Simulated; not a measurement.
The cell of KYS$_{2}$ in space group R-3m. The cell is taken from a calculation's input that goes back to an entry of the Crystallography Open Database (an earlier step may have relaxed or displaced it).

```yaml
crystal:
  lattice:
    - [4.02160, 0.00000, 0.00000]
    - [-2.01080, 3.48281, 0.00000]
    - [0.00000, 0.00000, 21.88401]
  atoms:
    - { symbol: K, position: [0.00000, 0.00000, 0.00000] }
    - { symbol: Y, position: [0.66667, 0.33333, 0.83333] }
    - { symbol: S, position: [0.33333, 0.66667, 0.90111] }
    - { symbol: S, position: [0.00000, 0.00000, 0.76556] }
    - { symbol: K, position: [0.66667, 0.33333, 0.33333] }
    - { symbol: Y, position: [0.33333, 0.66667, 0.16667] }
    - { symbol: S, position: [0.00000, 0.00000, 0.23444] }
    - { symbol: S, position: [0.66667, 0.33333, 0.09889] }
    - { symbol: K, position: [0.33333, 0.66667, 0.66667] }
    - { symbol: Y, position: [0.00000, 0.00000, 0.50000] }
    - { symbol: S, position: [0.66667, 0.33333, 0.56777] }
    - { symbol: S, position: [0.33333, 0.66667, 0.43223] }
```

Bond valence s = exp((R0 − d)/b), R0 fitted to published crystal structures with b = 0.37 Å; R0 in Å: K+–S 2.580; Y3+–S 2.482.

> Calculate the bond-valence sums (anions within 5 Å).

```
site              x, y, z  formal valence  bond-valence sum  difference
  K1  0.000, 0.000, 0.000              +1              1.20        0.20
  Y1  0.667, 0.333, 0.833              +3              2.88       -0.12
  S1  0.333, 0.667, 0.901              −2              2.04        0.04
```

The global instability index (root mean square of the differences over all atoms) is 0.12 v.u.: moderate strain, common in real structures. The cell was not relaxed for this table, and a volume that is off by a few per cent shifts all sums together.

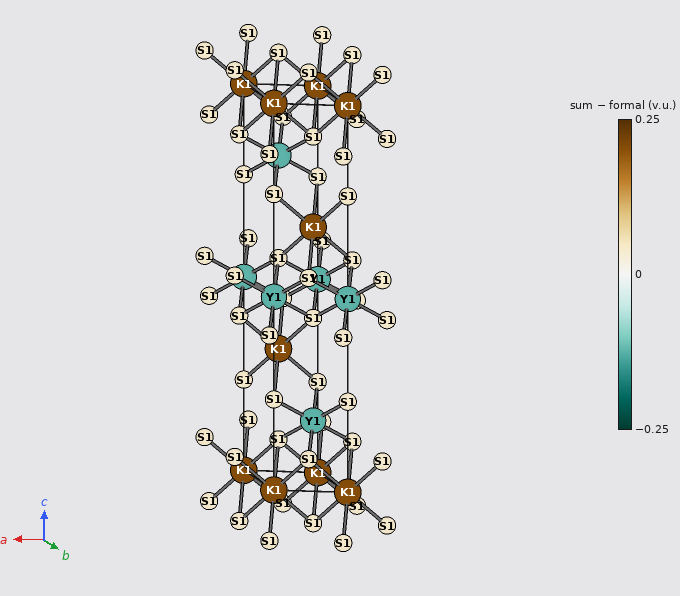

Atoms coloured by sum less the size of the formal valence, view from a free direction.

Time and hardware: the PBE single point behind this (4 atoms in its input) took 10 s (wall time) on one thread (processor not recorded). The program was a development build.
